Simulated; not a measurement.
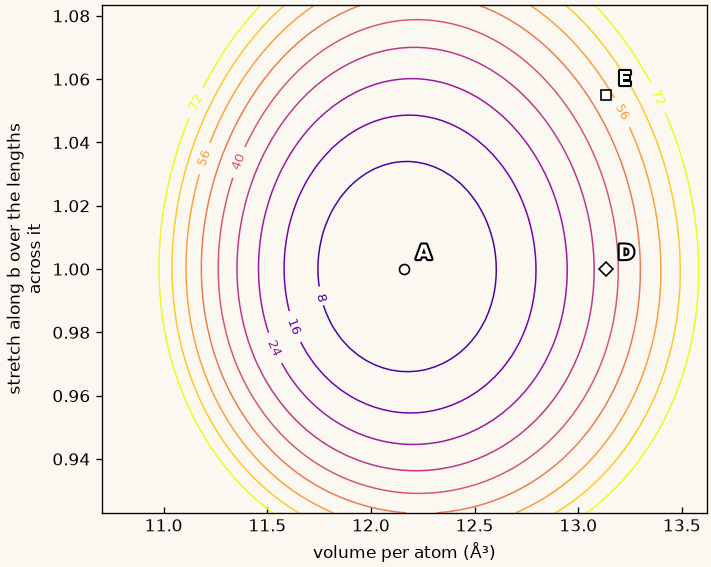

Al2InN3 (Cmc2_1, No. 36; 12 atoms in the cell). The energy is mapped over volume and the cell's shape. The first coordinate is: volume per atom; the second: stretch along b over the lengths across it, relative to the relaxed cell. Nothing is relaxed (fractional coordinates fixed). Grid: 7 × 7 points. Points are written as (first, second). Energies: meV/atom, counted from the lowest grid point. Level of theory: DFT PBE, scalar-relativistic, plane waves, PAW. Settings: cutoff 520 eV, k-mesh 6×6×6, gaussian smearing 0.05 eV, no spin polarisation.

Drawn: contour lines labelled in meV/atom (none above 72), lettered points. Between grid points the surface is interpolated.

Is A the lowest point of the computed grid?

Answer. Yes. A, at (12.16 Å³, 1.000), has the lowest energy of the grid.

Rank the lettered points by energy, lowest first.

Answer. A (0 meV/atom), D (36 meV/atom), E (54 meV/atom).

PAW datasets: the set soft_1.

Cost: the run behind this (12 atoms in its input) took 9.9 min of wall time on 4 threads of Arm Neoverse V1. Launch command: `dft run input.yaml --threads 4 --pin off --max-ram 8192MiB --backend cpu --events-out ev --progress --plain --runs-dir out`. The host was shared, so the time is rough. The program was a development build.
